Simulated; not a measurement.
# Geometry relaxation of W (part 1 of 2)

System: W (8 atoms in the cell).
Method: DFT r2SCAN, scalar-relativistic, plane waves, PAW, no spin polarisation.

The structure derives from an entry of the Crystallography Open Database. Figures and captions count atoms from 1; the log counts them from 0 in places.

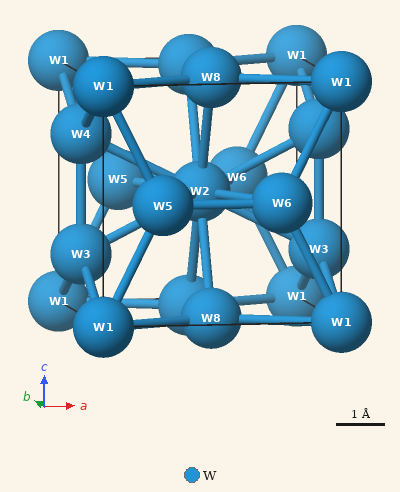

Fig. 1: The input geometry (ball-and-stick view of the cell of the calculation, seen slightly off an axis; atoms are numbered from 1 in the order of the input). Near neighbours in the crystal (not all of them lie inside the picture): W has 12 W at 2.84 Å; W has 6 W at 2.54 to 2.84 Å.

**The input**
```yaml
crystal:
  lattice:
    - [5.0786766932, 0.0, 0.0]
    - [0.0, 5.0786766932, 0.0]
    - [0.0, 0.0, 5.0786766932]
  atoms:
    - { symbol: W, position: [0.0, 0.0, 0.0] }
    - { symbol: W, position: [0.5, 0.5, 0.5] }
    - { symbol: W, position: [0.0, 0.5, 0.25] }
    - { symbol: W, position: [0.0, 0.5, 0.75] }
    - { symbol: W, position: [0.25, 0.0, 0.5] }
    - { symbol: W, position: [0.75, 0.0, 0.5] }
    - { symbol: W, position: [0.5, 0.75, 0.0] }
    - { symbol: W, position: [0.5, 0.25, 0.0] }
basis:
  ecutwfc: 500
kpoints:
  mp_grid: { grid: [8, 8, 8] }
hamiltonian:
  xc: r2scan
scf:
  occupations: { method: gaussian, width: 0.1 }
output:
  forces: true
  stress: true
  eigenvalues: true
  write_density: true
  write_potential: true
  elf: true
  volumetric_format: npy
relax:
  adjacent_minimum: "off"
  f_tol: 0.005
  max_steps: 50
  cell: { stress_tol: 0.05 }
```

Machine: 2 threads of AMD EPYC (Zen 3), 189 GiB of memory available, shared host.

Command:
```bash
dft run input.yaml --threads 2 --pin off --max-ram 5120MiB --backend cpu --events-out ev --progress --plain --runs-dir out
```

**Output**
```
Engine: dft, x86_64-unknown-linux-gnu
Pseudopotentials: kind: paw
Pseudopotential: W, paw, valence charge 14, recommended cutoff 500 eV (meta_gga), W.paw
Functional definition: r2SCAN
  parameter k0 = 0.174
  parameter k1 = 0.065
  parameter a1 = 4.9479
  exchange = r2scan_x(k0 = k0, k1 = k1, a1 = a1)
  correlation = r2scan_c
Crystal: 8 atoms, lattice volume = 130.994 Å³
Basis set: ecut = 500 eV, 3287 PW (Γ), exchange–correlation on 160×160×160 points (64 copies of the dense FFT grid, shifted against one another)
Bands: 68, of which v1, the nominal top of the filled ones, is band 56 counted from 1 (55 counted from 0)
Symmetry: 48 space group operations
Space group: Pm-3n (ITA 223), of the structure as read, at distance tolerance 5.1e-5 Å
k-points: 35 of 512
Non-local potential: W, projectors of the file, l = 0: 3, l = 1: 2, l = 2: 2, l = 3: 1
PAW form: soft (Blöchl's): semilocal exchange-correlation on the pseudo side does not see the compensation charge
PAW frozen core: W, regenerated for the run's functional (the file was generated under x = pbe(κ = 0.804, μ = 0.2195149727645171), c = pbe(β = 0.06672455060314922))
PAW one-centre angular grid: W, 590 points (default); XC on 160 Gauss nodes
Initial density: superposition of atomic densities (neutral atoms: chi_scale 0, normalization atom), corrected by the library's trained network
Initial wavefunctions: pseudopotential atomic-orbital guess
Functional: x = r2scan, c = r2scan; τ floored in thin density (d = 2e-4 eV/Å³)
SCF iter   1: F=—  HF=-83177.363709 eV  |F-HF|=—  |Δ(HF+E_count)|=         —  Δρ=7.60e-3  dr2=2.97e-2  dr2_τ=3.71e-1  ethr=1.77e-3  ⟨swp⟩=4.4  Hψ=8846  notcnv=0
preconditioner: auto → Resta (q_TF=auto, 2.658 Å⁻¹)  ε∞=19.1  [insulator: Δε(μ)=0.111 eV  Ē_g=5.283 eV  σ=0.100 eV  W_gap=0.55  n_scr=32 (ndim 8)  ℏωp=22.5 eV  f_vac=0.000  D(μ)=1.89/eV (n_scr^D=6)  ε∞_Penn≈19.1]
SCF iter   2: F=—  HF=-83177.489002 eV  |F-HF|=—  |Δ(HF+E_count)|=   1.25e-1  Δρ=5.01e-3  dr2=1.04e-2  dr2_τ=1.64e-3  ethr=2.65e-5  ⟨swp⟩=2.9  Hψ=4761  notcnv=0  defer=2
preconditioner: auto → Kerker (q_TF=auto, 2.658 Å⁻¹)  [metal: Δε(μ)=0.093 eV  Ē_g=5.290 eV  σ=0.100 eV  W_gap=0.49  n_scr=32 (ndim 8)  ℏωp=22.5 eV  f_vac=0.000  D(μ)=1.94/eV (n_scr^D=6)]
SCF iter   3: F=—  HF=-83177.496683 eV  |F-HF|=—  |Δ(HF+E_count)|=   7.68e-3  Δρ=6.37e-4  dr2=5.39e-4  dr2_τ=3.40e-4  ethr=9.25e-6  ⟨swp⟩=2.0  Hψ=3059  notcnv=0  defer=2
SCF iter   4: F=—  HF=-83177.496810 eV  |F-HF|=—  |Δ(HF+E_count)|=   1.26e-4  Δρ=2.27e-4  dr2=5.50e-5  dr2_τ=1.03e-5  ethr=4.81e-7  ⟨swp⟩=2.0  Hψ=3061  notcnv=0  defer=2
SCF iter   5: F=—  HF=-83177.496806 eV  |F-HF|=—  |Δ(HF+E_count)|=   3.58e-6  Δρ=7.02e-5  dr2=4.19e-6  dr2_τ=1.03e-6  ethr=4.91e-8  ⟨swp⟩=2.0  Hψ=3013  notcnv=0  defer=2
SCF iter   6: F=—  HF=-83177.496808 eV  |F-HF|=—  |Δ(HF+E_count)|=   2.40e-6  Δρ=2.17e-5  dr2=3.42e-7  dr2_τ=4.16e-8  ethr=3.74e-9  ⟨swp⟩=2.1  Hψ=3234  notcnv=0  defer=2
SCF iter   7: F=-83177.496809 eV  HF=-83177.496809 eV  |F-HF|=2.07e-9  |Δ(HF+E_count)|=   1.78e-7  Δρ=5.24e-6  dr2=2.62e-8  dr2_τ=1.37e-9  ethr=8.93e-11  ⟨swp⟩=14.2  Hψ=15844  notcnv=0
SCF 1 converged in 7 iterations: F = -83177.496809 eV  dr2 = 2.62e-8
  greatest PAW one-centre occupation: 0.999 electrons in one spin orbital (limit 2), on the W atom at site 5 (counted from 0), in its partial waves of l = 0
relax step   1: F+E_penalty+E_count = -83177.49680853 eV  Δ(F+E_penalty+E_count) = +0.000e0 eV  max|allowed force component| = 2.718e-17 eV/Å  Δτ_max = 0.0000 Å  P = -4.626 GPa  Ω = 130.994 Å³  (7 SCF iters, dr2 threshold 1.00e-7 eV, accepted)
Crystal: 8 atoms, lattice volume = 122.388 Å³
Basis set: ecut = 500 eV, 3071 PW (Γ), exchange–correlation on 160×160×160 points (64 copies of the dense FFT grid, shifted against one another)
Initial density: handed on by an earlier stage of this run
Initial wavefunctions: those handed on with the density
iter 1 solved again at ethr=7.43e-6 eV; its pass at ethr=3.10e-3 eV (dr2=8.32e-3 eV) is discarded
SCF iter   1: F=—  HF=-83176.523831 eV  |F-HF|=—  |Δ(HF+E_count)|=         —  Δρ=2.74e-3  dr2=8.21e-3  dr2_τ=7.33e-1  ethr=7.43e-6  ⟨swp⟩=1.9  Hψ=13276  notcnv=0
preconditioner: auto → Kerker (q_TF=auto, 2.688 Å⁻¹)  [metal: Δε(μ)=0.081 eV  Ē_g=5.659 eV  σ=0.100 eV  W_gap=0.41  n_scr=32 (ndim 8)  ℏωp=23.3 eV  f_vac=0.000  D(μ)=1.85/eV (n_scr^D=6)]
SCF iter   2: F=—  HF=-83177.160426 eV  |F-HF|=—  |Δ(HF+E_count)|=   6.37e-1  Δρ=1.92e-3  dr2=1.82e-3  dr2_τ=6.67e-4  ethr=7.33e-6  ⟨swp⟩=3.0  Hψ=5392  notcnv=0
SCF iter   3: F=—  HF=-83177.163012 eV  |F-HF|=—  |Δ(HF+E_count)|=   2.59e-3  Δρ=7.58e-4  dr2=3.14e-4  dr2_τ=1.25e-4  ethr=1.62e-6  ⟨swp⟩=3.0  Hψ=4391  notcnv=0
SCF iter   4: F=—  HF=-83177.163241 eV  |F-HF|=—  |Δ(HF+E_count)|=   2.30e-4  Δρ=1.11e-4  dr2=1.53e-5  dr2_τ=3.88e-6  ethr=2.80e-7  ⟨swp⟩=2.0  Hψ=3222  notcnv=0
SCF iter   5: F=—  HF=-83177.163241 eV  |F-HF|=—  |Δ(HF+E_count)|=   3.39e-7  Δρ=4.90e-5  dr2=2.28e-6  dr2_τ=7.34e-7  ethr=1.36e-8  ⟨swp⟩=2.0  Hψ=3217  notcnv=0
SCF iter   6: F=-83177.163243 eV  HF=-83177.163242 eV  |F-HF|=4.81e-8  |Δ(HF+E_count)|=   1.38e-6  Δρ=1.29e-5  dr2=1.12e-7  dr2_τ=1.33e-8  ethr=7.14e-10  ⟨swp⟩=11.9  Hψ=17382  notcnv=0
SCF 2 converged in 6 iterations: F = -83177.163243 eV  dr2 = 1.12e-7
relax step   2: F+E_penalty+E_count = -83177.16324255 eV  Δ(F+E_penalty+E_count) = +3.336e-1 eV  max|allowed force component| = 4.915e-17 eV/Å  Δτ_max = 0.0000 Å  P = +18.581 GPa  Ω = 122.388 Å³  energy of the carried Pulay correction = +4.876e-3 eV  (6 SCF iters, dr2 threshold 8.00e-7 eV, rejected (line search))
Crystal: 8 atoms, lattice volume = 129.184 Å³
Basis set: ecut = 500 eV, 3239 PW (Γ), exchange–correlation on 160×160×160 points (64 copies of the dense FFT grid, shifted against one another)
iter 1 solved again at ethr=4.87e-6 eV; its pass at ethr=3.10e-3 eV (dr2=5.45e-3 eV) is discarded
SCF iter   1: F=—  HF=-83177.015478 eV  |F-HF|=—  |Δ(HF+E_count)|=         —  Δρ=2.04e-3  dr2=5.40e-3  dr2_τ=4.90e-1  ethr=4.87e-6  ⟨swp⟩=1.1  Hψ=13220  notcnv=0
preconditioner: auto → Resta (q_TF=auto, 2.664 Å⁻¹)  ε∞=18.8  [insulator: Δε(μ)=0.097 eV  Ē_g=5.359 eV  σ=0.100 eV  W_gap=0.50  n_scr=32 (ndim 8)  ℏωp=22.6 eV  f_vac=0.000  D(μ)=1.89/eV (n_scr^D=6)  ε∞_Penn≈18.8]
SCF iter   2: F=—  HF=-83177.524869 eV  |F-HF|=—  |Δ(HF+E_count)|=   5.09e-1  Δρ=1.64e-3  dr2=1.63e-3  dr2_τ=4.95e-4  ethr=4.82e-6  ⟨swp⟩=3.0  Hψ=5123  notcnv=0
SCF iter   3: F=—  HF=-83177.526120 eV  |F-HF|=—  |Δ(HF+E_count)|=   1.25e-3  Δρ=7.96e-4  dr2=3.61e-4  dr2_τ=7.79e-5  ethr=1.46e-6  ⟨swp⟩=2.0  Hψ=3216  notcnv=0
SCF iter   4: F=—  HF=-83177.526466 eV  |F-HF|=—  |Δ(HF+E_count)|=   3.46e-4  Δρ=1.16e-4  dr2=1.89e-5  dr2_τ=5.85e-6  ethr=3.22e-7  ⟨swp⟩=2.0  Hψ=4331  notcnv=0
SCF iter   5: F=—  HF=-83177.526469 eV  |F-HF|=—  |Δ(HF+E_count)|=   3.25e-6  Δρ=6.16e-5  dr2=2.54e-6  dr2_τ=1.18e-6  ethr=1.68e-8  ⟨swp⟩=2.0  Hψ=4130  notcnv=0
SCF iter   6: F=—  HF=-83177.526472 eV  |F-HF|=—  |Δ(HF+E_count)|=   2.78e-6  Δρ=1.44e-5  dr2=1.17e-7  dr2_τ=2.88e-8  ethr=2.26e-9  ⟨swp⟩=2.0  Hψ=3221  notcnv=0
SCF iter   7: F=—  HF=-83177.526472 eV  |F-HF|=—  |Δ(HF+E_count)|=   7.72e-8  Δρ=2.76e-6  dr2=3.86e-9  dr2_τ=3.58e-10  ethr=1.04e-10  ⟨swp⟩=3.0  Hψ=4599  notcnv=0
SCF iter   8: F=—  HF=-83177.526472 eV  |F-HF|=—  |Δ(HF+E_count)|=   3.97e-9  Δρ=1.04e-6  dr2=5.55e-10  dr2_τ=2.06e-10  ethr=3.45e-12  ⟨swp⟩=2.9  Hψ=4402  notcnv=0
SCF iter   9: F=-83177.526472 eV  HF=-83177.526472 eV  |F-HF|=1.16e-10  |Δ(HF+E_count)|=  4.80e-10  Δρ=2.89e-7  dr2=4.41e-11  dr2_τ=1.10e-11  ethr=1.00e-12  ⟨swp⟩=7.2  Hψ=10782  notcnv=0
SCF 3 converged in 9 iterations: F = -83177.526472 eV  dr2 = 4.41e-11
relax step   3: F+E_penalty+E_count = -83177.52647185 eV  Δ(F+E_penalty+E_count) = -2.966e-2 eV  max|allowed force component| = 7.011e-17 eV/Å  Δτ_max = 0.0000 Å  P = -0.395 GPa  Ω = 129.184 Å³  energy of the carried Pulay correction = +9.989e-4 eV  (9 SCF iters, accepted)
Crystal: 8 atoms, lattice volume = 129.022 Å³
iter 1 solved again at ethr=3.38e-9 eV; its pass at ethr=3.10e-3 eV (dr2=3.79e-6 eV) is discarded
SCF iter   1: F=—  HF=-83177.526509 eV  |F-HF|=—  |Δ(HF+E_count)|=         —  Δρ=4.74e-5  dr2=2.85e-6  dr2_τ=2.52e-4  ethr=3.38e-9  ⟨swp⟩=3.5  Hψ=12505  notcnv=0
preconditioner: auto → Resta (q_TF=auto, 2.665 Å⁻¹)  ε∞=18.7  [insulator: Δε(μ)=0.107 eV  Ē_g=5.377 eV  σ=0.100 eV  W_gap=0.53  n_scr=32 (ndim 8)  ℏωp=22.6 eV  f_vac=0.000  D(μ)=1.86/eV (n_scr^D=6)  ε∞_Penn≈18.7]
SCF iter   2: F=—  HF=-83177.526762 eV  |F-HF|=—  |Δ(HF+E_count)|=   2.53e-4  Δρ=3.61e-5  dr2=7.00e-7  dr2_τ=2.46e-7  ethr=2.54e-9  ⟨swp⟩=3.0  Hψ=4855  notcnv=0
SCF iter   3: F=-83177.526763 eV  HF=-83177.526762 eV  |F-HF|=1.61e-7  |Δ(HF+E_count)|=   7.66e-7  Δρ=1.87e-5  dr2=1.85e-7  dr2_τ=3.99e-8  ethr=3.49e-10  ⟨swp⟩=10.2  Hψ=15452  notcnv=0
SCF 4 converged in 3 iterations: F = -83177.526763 eV  dr2 = 1.85e-7
  greatest PAW one-centre occupation: 0.999 electrons in one spin orbital (limit 2), on the W atom at site 7 (counted from 0), in its partial waves of l = 0
relax step   4: F+E_penalty+E_count = -83177.52676253 eV  Δ(F+E_penalty+E_count) = -2.907e-4 eV  max|allowed force component| = 7.033e-17 eV/Å  Δτ_max = 0.0000 Å  P = -0.001 GPa  Ω = 129.022 Å³  energy of the carried Pulay correction = +1.089e-3 eV  (3 SCF iters, dr2 threshold 3.91e-7 eV, accepted)
Initial wavefunctions: pseudopotential atomic-orbital guess (no wavefunctions were taken with the density)
iter 1 solved again at ethr=4.29e-9 eV; its pass at ethr=3.10e-3 eV (dr2=4.80e-6 eV) is discarded
SCF iter   1: F=—  HF=-83177.525709 eV  |F-HF|=—  |Δ(HF+E_count)|=         —  Δρ=4.61e-5  dr2=4.21e-7  dr2_τ=4.48e-6  ethr=4.29e-9  ⟨swp⟩=4.0  Hψ=16684  notcnv=0
preconditioner: auto → Resta (q_TF=auto, 2.665 Å⁻¹)  ε∞=18.7  [insulator: Δε(μ)=0.106 eV  Ē_g=5.377 eV  σ=0.100 eV  W_gap=0.53  n_scr=32 (ndim 8)  ℏωp=22.6 eV  f_vac=0.000  D(μ)=1.86/eV (n_scr^D=6)  ε∞_Penn≈18.7]
SCF iter   2: F=—  HF=-83177.525709 eV  |F-HF|=—  |Δ(HF+E_count)|=   5.74e-7  Δρ=2.49e-5  dr2=1.32e-7  dr2_τ=1.39e-7  ethr=3.76e-10  ⟨swp⟩=2.8  Hψ=4331  notcnv=0
SCF iter   3: F=—  HF=-83177.525710 eV  |F-HF|=—  |Δ(HF+E_count)|=   2.05e-7  Δρ=2.27e-6  dr2=6.70e-9  dr2_τ=1.48e-9  ethr=1.18e-10  ⟨swp⟩=2.0  Hψ=3955  notcnv=0
SCF iter   4: F=—  HF=-83177.525710 eV  |F-HF|=—  |Δ(HF+E_count)|=   2.27e-9  Δρ=9.33e-7  dr2=1.01e-9  dr2_τ=3.11e-10  ethr=5.98e-12  ⟨swp⟩=2.0  Hψ=3220  notcnv=0
SCF iter   5: F=-83177.525710 eV  HF=-83177.525710 eV  |F-HF|=0.00e0  |Δ(HF+E_count)|=  2.76e-10  Δρ=2.79e-7  dr2=4.60e-11  dr2_τ=6.83e-12  ethr=1.00e-12  ⟨swp⟩=5.7  Hψ=12219  notcnv=0
SCF 5 converged in 5 iterations: F = -83177.525710 eV  dr2 = 4.60e-11
relax step   5: F+E_penalty+E_count = -83177.52570961 eV  Δ(F+E_penalty+E_count) = +1.053e-3 eV  max|allowed force component| = 4.192e-17 eV/Å  Δτ_max = 0.0000 Å  P = -0.008 GPa  Ω = 129.022 Å³  stress off target by 7.54e-3 GPa  SCF on the basis re-selected at this cell (its energy is not comparable with the rows above)  (5 SCF iters)
```

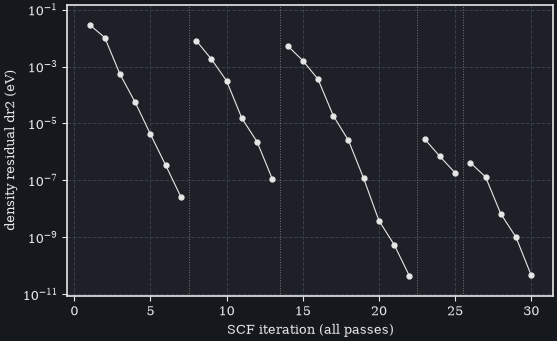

Fig. 2: Convergence of the self-consistent field: density residual dr2 against the SCF iteration. The dotted lines part the SCF passes of the relaxation: geometry steps, rejected trials and re-solves on a re-selected basis. The 5 passes take 3 to 9 iterations each, 30 in all.

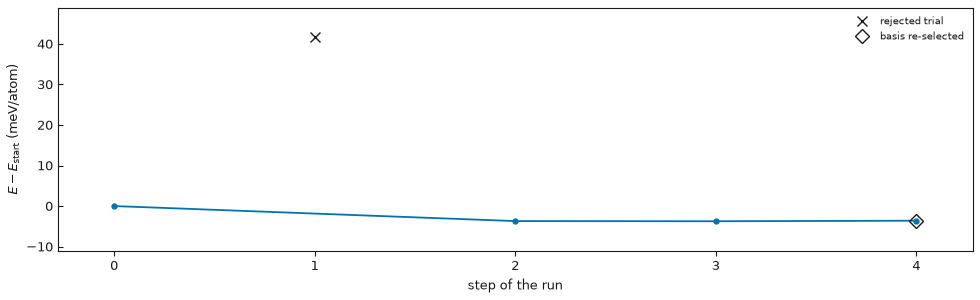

Fig. 3: Progress of the relaxation, step by step (the first geometry is step 0 here and step 1 in the log).

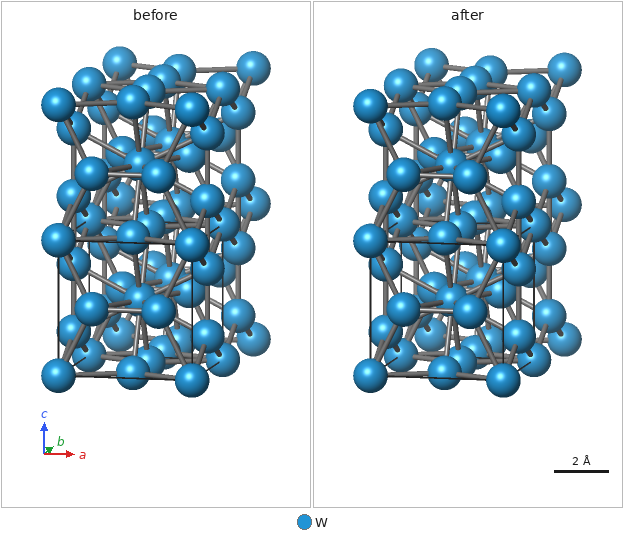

Fig. 4: Before (left) and after (right) the relaxation, at one scale (ball-and-stick view of the cell of the calculation, repeated 1 × 2 × 2, seen slightly off an axis). No atom moves by more than 0.005 Å relative to the cell. The drawn cell changes as follows: a = b = c 5.079 → 5.053 Å (−0.5 %); the volume changes by −1.5 %. Among the contacts that change: W1–W3 2.839 → 2.825 Å, W3–W4 2.539 → 2.527 Å. The space group stays Pm-3n (No. 223). The energy falls by 3.7 meV per atom in 3 geometry steps. All forces vanish by symmetry, so only the cell relaxes. The pressure goes from −4.63 to −0.01 GPa. The line search rejected the trial step at point 1 (counted from 0) and went back. A last SCF at the same geometry on a re-selected plane-wave basis shifts the energy by +0.1 meV per atom. (Atoms are counted from 1 in the order of the input.)

Timing: the r2SCAN cell relaxation behind this (8 atoms in its input) took 3.2 min (wall time) on 2 threads of AMD EPYC (Zen 3). The machine was shared, and the program was a development build.
